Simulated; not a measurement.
**GeSb₄Te₄: a changed input and its effect**

System: GeSb₄Te₄ (9 atoms in the cell).
Method of the first run: DFT PBE, scalar-relativistic, plane waves, PAW, no spin polarisation.

The structure derives from a Materials Project entry. Text and figures count atoms from 1; the logs count them from 0 in places.

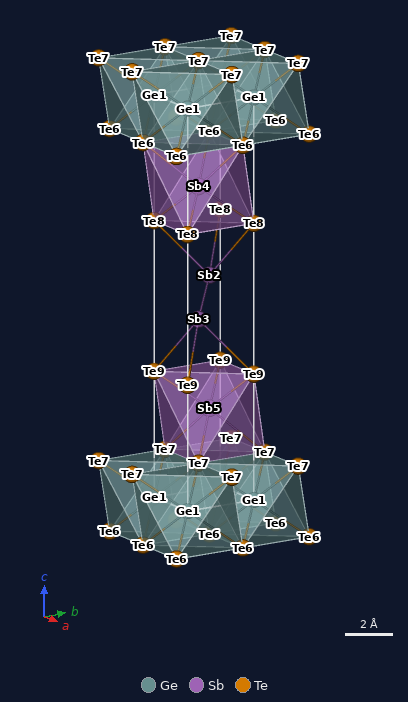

The structure as given in the input (polyhedral view of the cell of the calculation, seen slightly off an axis; polyhedra are completed across the faces of the cell; atoms are numbered from 1 in the order of the input).

## The input, the first run
```yaml
crystal:
  lattice:
    - [4.3342494749, 0.0, 0.0]
    - [-2.1671247374, 3.7535701516, 0.0]
    - [0.0, 0.0, 17.367316]
  atoms:
    - { symbol: Ge, position: [0.0, 0.0, 0.0] }
    - { symbol: Sb, position: [0.33333333, 0.66666667, 0.54452] }
    - { symbol: Sb, position: [0.66666667, 0.33333333, 0.45548] }
    - { symbol: Sb, position: [0.66666667, 0.33333333, 0.78579] }
    - { symbol: Sb, position: [0.33333333, 0.66666667, 0.21421] }
    - { symbol: Te, position: [0.33333333, 0.66666667, 0.9018] }
    - { symbol: Te, position: [0.66666667, 0.33333333, 0.0982] }
    - { symbol: Te, position: [0.0, 0.0, 0.687221] }
    - { symbol: Te, position: [0.0, 0.0, 0.312779] }
basis:
  ecutwfc: 500
  fft_grid_basis: typed
kpoints:
  mp_grid: { grid: [9, 9, 2] }
hamiltonian:
  xc: pbe
  pseudopotentials: { kind: paw }
scf:
  occupations: { method: gaussian, width: 0.05 }
output:
  forces: true
  stress: true
  eigenvalues: true
  bader: true
  write_density: true
  volumetric_format: npy
  elf: true
```

Launched with:
```bash
dft run input.yaml --threads 2 --pin off --max-ram 4096MiB --backend cpu --events-out ev --progress --plain --runs-dir out
```

Hardware: 2 threads of AMD EPYC (Zen 5), 64 GiB of memory available, shared host.

## Output, shortened to warnings, some set-up lines, iterations and results (the first run)
```
Basis set: ecut = 500 eV, 7149 PW (Γ), exchange–correlation on 64×64×256 points (8 copies of the dense FFT grid, shifted against one another)
Symmetry: 12 space group operations
k-points: 24 of 162
Initial density: superposition of atomic densities (neutral atoms: chi_scale 0, normalization atom), corrected by the library's trained network
[...]
SCF iter   1: F=—  HF=-58153.530468 eV  |F-HF|=—  |Δ(HF+E_count)|=         —  Δρ=1.31e-3  dr2=1.73e-2  ethr=1.77e-3  ⟨swp⟩=6.6  Hψ=7663  notcnv=0  defer=16
SCF iter   2: F=—  HF=-58153.524589 eV  |F-HF|=—  |Δ(HF+E_count)|=   5.88e-3  Δρ=7.54e-4  dr2=1.17e-2  ethr=1.25e-5  ⟨swp⟩=2.0  Hψ=3508  notcnv=0  defer=76
SCF iter   3: F=—  HF=-58153.524746 eV  |F-HF|=—  |Δ(HF+E_count)|=   1.58e-4  Δρ=4.05e-4  dr2=3.32e-3  ethr=8.46e-6  ⟨swp⟩=2.0  Hψ=2068  notcnv=0  defer=76
SCF iter   4: F=—  HF=-58153.524625 eV  |F-HF|=—  |Δ(HF+E_count)|=   1.21e-4  Δρ=1.30e-4  dr2=1.72e-4  ethr=2.40e-6  ⟨swp⟩=2.0  Hψ=2026  notcnv=0  defer=76
SCF iter   5: F=—  HF=-58153.524649 eV  |F-HF|=—  |Δ(HF+E_count)|=   2.37e-5  Δρ=6.65e-5  dr2=3.17e-5  ethr=1.24e-7  ⟨swp⟩=2.0  Hψ=3234  notcnv=0  defer=76
SCF iter   6: F=—  HF=-58153.524738 eV  |F-HF|=—  |Δ(HF+E_count)|=   8.91e-5  Δρ=2.23e-5  dr2=1.58e-6  ethr=2.30e-8  ⟨swp⟩=2.9  Hψ=3196  notcnv=0  defer=76
SCF iter   7: F=—  HF=-58153.524739 eV  |F-HF|=—  |Δ(HF+E_count)|=   3.28e-7  Δρ=5.05e-6  dr2=1.39e-7  ethr=1.14e-9  ⟨swp⟩=2.0  Hψ=3472  notcnv=0  defer=76
SCF iter   8: F=-58153.524739 eV  HF=-58153.524739 eV  |F-HF|=9.97e-10  |Δ(HF+E_count)|=   1.53e-8  Δρ=1.40e-6  dr2=8.05e-9  ethr=7.25e-11  ⟨swp⟩=11.5  Hψ=9601  notcnv=0
SCF 1 converged in 8 iterations: F = -58153.524739 eV  dr2 = 8.05e-9
SCF converged after 8 iterations
Free energy (F): -58153.524739 eV
Harris-Foulkes:  -58153.524739 eV  (|F-HF|=9.97e-10)
Internal energy: -58153.524489 eV  (E = F + TS)
E sigma→0 (E₀):  -58153.524614 eV
Entropy (-TS):   -0.000250 eV (-0.028 meV/atom)
Fermi energy:    9.325091 eV
--- Per-component energies (eV) ---
  E_band       = -1901.936278
  E_kinetic    = 1653.358214
  E_local      = -14111.317167  (includes V_loc(G=0)·N_el)
  E_nonlocal   = 618.473447
  E_hartree    = 7297.092727
  E_xc         = -1124.287139
  E_vxc        = -862.673391  (∫ρ·V_xc dr)
  E_paw        = -38961.446504  (= ΣΔE_a)
  E_vpaw       = -3793.967407  (= ΣTr[D̂ρ^β])
  E_aug_tail   = -0.000136  (compensation charges beyond the density's cutoff)
  E_ewald      = -13525.397931
  E_smearing   = -0.000250  (= −TS)
  E_closure    = -0.000000  (closes the sum)
  Σ components = -58153.524739   (vs F -58153.524739, Δ=0.00e0)
--- Forces (eV/Å), atoms counted from 1 ---
  atom   1  Ge    -0.00000000    -0.00000000     0.00000000
  atom   2  Sb    -0.00000000     0.00000000     0.01233209
  atom   3  Sb     0.00000000    -0.00000000    -0.01233209
  atom   4  Sb     0.00000000     0.00000000     0.04103295
  atom   5  Sb     0.00000000    -0.00000000    -0.04103295
  atom   6  Te     0.00000000     0.00000000     0.03976446
  atom   7  Te    -0.00000000    -0.00000000    -0.03976446
  atom   8  Te     0.00000000    -0.00000000     0.08521741
  atom   9  Te    -0.00000000     0.00000000    -0.08521741
  max |Σ_I F_I| component: 4.63e-18 eV/Å
--- Stress (GPa, compression-positive) ---
        0.134048       0.000000      -0.000000
        0.000000       0.134048      -0.000000
       -0.000000      -0.000000       0.145548
  P = ⅓ Tr σ = 0.1379 GPa (1.379 kbar)
--- Bader charges: 9 sites ---
  site symbol  charge [e]  shift [e]
     0     Ge      0.4130     0.0000
     1     Sb      0.0403     0.0000
     2     Sb      0.0403     0.0000
     3     Sb      0.5155     0.0000
     4     Sb      0.5155     0.0000
     5     Te     -0.4374     0.0000
     6     Te     -0.4374     0.0000
     7     Te     -0.3250     0.0000
     8     Te     -0.3250     0.0000
  estimated error of the sums over rays = 3.3e-4 e
```

For the second run the input was changed thus:
```diff
-  xc: pbe
+  xc: r2scan
-  elf: true
```

What does this change do to the results?

The total energies belong to different methods, so their difference says nothing on which is more stable or more accurate. The gap of 0.10 eV on the mesh closes. The pressure goes from 0.14 to −0.65 GPa. The largest force goes from 0.085 to 0.259 eV/Å. The functional changes from PBE to r2SCAN. The number of SCF iterations is the same.

## Output, shortened to warnings, some set-up lines, iterations and results (the second run)
```
Basis set: ecut = 500 eV, 7149 PW (Γ), exchange–correlation on 128×128×512 points (64 copies of the dense FFT grid, shifted against one another)
Symmetry: 12 space group operations
k-points: 24 of 162
Initial density: superposition of atomic densities (neutral atoms: chi_scale 0, normalization atom), corrected by the library's trained network
[...]
SCF iter   1: F=—  HF=-58279.204300 eV  |F-HF|=—  |Δ(HF+E_count)|=         —  Δρ=4.20e-3  dr2=5.98e-2  dr2_τ=5.21e-3  ethr=1.77e-3  ⟨swp⟩=6.6  Hψ=7734  notcnv=0  defer=19
SCF iter   2: F=—  HF=-58279.262868 eV  |F-HF|=—  |Δ(HF+E_count)|=   5.86e-2  Δρ=2.81e-3  dr2=1.79e-1  dr2_τ=6.26e-4  ethr=4.34e-5  ⟨swp⟩=3.0  Hψ=4229  notcnv=0  defer=176
SCF iter   3: F=—  HF=-58279.242086 eV  |F-HF|=—  |Δ(HF+E_count)|=   2.08e-2  Δρ=1.11e-3  dr2=7.04e-2  dr2_τ=8.99e-5  ethr=4.34e-5  ⟨swp⟩=3.0  Hψ=3230  notcnv=0  defer=176
SCF iter   4: F=—  HF=-58279.238098 eV  |F-HF|=—  |Δ(HF+E_count)|=   3.99e-3  Δρ=5.09e-4  dr2=4.13e-3  dr2_τ=2.07e-5  ethr=4.34e-5  ⟨swp⟩=1.5  Hψ=2205  notcnv=0  defer=104
SCF iter   5: F=—  HF=-58279.237392 eV  |F-HF|=—  |Δ(HF+E_count)|=   7.06e-4  Δρ=1.62e-4  dr2=1.10e-4  dr2_τ=2.24e-6  ethr=2.99e-6  ⟨swp⟩=2.0  Hψ=2155  notcnv=0  defer=104
SCF iter   6: F=—  HF=-58279.237349 eV  |F-HF|=—  |Δ(HF+E_count)|=   4.36e-5  Δρ=3.88e-5  dr2=8.11e-6  dr2_τ=1.55e-7  ethr=7.98e-8  ⟨swp⟩=2.0  Hψ=2753  notcnv=0  defer=104
SCF iter   7: F=—  HF=-58279.237431 eV  |F-HF|=—  |Δ(HF+E_count)|=   8.20e-5  Δρ=1.14e-5  dr2=2.86e-7  dr2_τ=8.95e-9  ethr=5.88e-9  ⟨swp⟩=2.0  Hψ=2798  notcnv=0  defer=104
SCF iter   8: F=-58279.237431 eV  HF=-58279.237431 eV  |F-HF|=1.16e-8  |Δ(HF+E_count)|=   2.21e-7  Δρ=2.78e-6  dr2=1.75e-8  dr2_τ=5.16e-10  ethr=7.25e-11  ⟨swp⟩=11.1  Hψ=8952 …
SCF 1 converged in 8 iterations: F = -58279.237431 eV  dr2 = 1.75e-8
SCF converged after 8 iterations
Free energy (F): -58279.237431 eV
Harris-Foulkes:  -58279.237431 eV  (|F-HF|=1.16e-8)
Internal energy: -58279.236962 eV  (E = F + TS)
E sigma→0 (E₀):  -58279.237196 eV
Entropy (-TS):   -0.000469 eV (-0.052 meV/atom)
Fermi energy:    9.295249 eV
--- Per-component energies (eV) ---
  E_band       = -2004.934160
  E_kinetic    = 1648.344713
  E_local      = -14112.727772  (includes V_loc(G=0)·N_el)
  E_nonlocal   = 621.985040
  E_hartree    = 7300.124148
  E_xc         = -1035.703346
  E_vxc        = -921.083622  (∫ρ·V_xc dr)
  E_paw        = -39177.939482  (= ΣΔE_a)
  E_vpaw       = -3900.552286  (= ΣTr[D̂ρ^β])
  E_aug_tail   = -0.000136  (compensation charges beyond the density's cutoff)
  E_vtau       = 58.849470  (kinetic-family band-sum trace: ∫τ·v_τ [+ j·A + Jᵃ·Aᵃ] dr)
  E_ewald      = -13525.397931
  E_core_change = 2.077804  (= ΣΔE_core)
  E_smearing   = -0.000469  (= −TS)
  E_closure    = 0.000000  (closes the sum)
  Σ components = -58279.237431   (vs F -58279.237431, Δ=0.00e0)
--- Forces (eV/Å), atoms counted from 1 ---
  atom   1  Ge     0.00000000    -0.00000000     0.00000000
  atom   2  Sb    -0.00000000    -0.00000000    -0.22679452
  atom   3  Sb     0.00000000     0.00000000     0.22679452
  atom   4  Sb    -0.00000000     0.00000000    -0.02354453
  atom   5  Sb     0.00000000    -0.00000000     0.02354453
  atom   6  Te     0.00000000     0.00000000     0.06075857
  atom   7  Te    -0.00000000    -0.00000000    -0.06075857
  atom   8  Te     0.00000000     0.00000000     0.25867890
  atom   9  Te    -0.00000000    -0.00000000    -0.25867890
  max |Σ_I F_I| component: 4.63e-18 eV/Å
--- Stress (GPa, compression-positive) ---
       -0.720561       0.000000      -0.000000
       -0.000000      -0.720561      -0.000000
       -0.000000      -0.000000      -0.500556
  P = ⅓ Tr σ = -0.6472 GPa (-6.472 kbar)
--- Bader charges: 9 sites ---
  site symbol  charge [e]  shift [e]
     0     Ge      0.4418     0.0000
     1     Sb      0.0392     0.0000
     2     Sb      0.0392     0.0000
     3     Sb      0.5552     0.0000
     4     Sb      0.5552     0.0000
     5     Te     -0.4671     0.0000
     6     Te     -0.4671     0.0000
     7     Te     -0.3482     0.0000
     8     Te     -0.3482     0.0000
  estimated error of the sums over rays = 3.2e-4 e
```

## The two runs side by side

| quantity | the first run | the second run |
| --- | --- | --- |
| outcome | converged | converged |
| free energy per atom (eV) | −6461.5027 | −6475.4708 |
| gap on the mesh (eV) | 0.10 | 0.00 |
| pressure (GPa) | 0.14 | −0.65 |
| largest force (eV/Å) | 0.085 | 0.259 |
| SCF iterations | 8 | 8 |
| irreducible k-points | 24 | 24 |
| plane waves at Γ | 7149 | 7149 |
| wall time (shared host) | 26 s | 27 s |
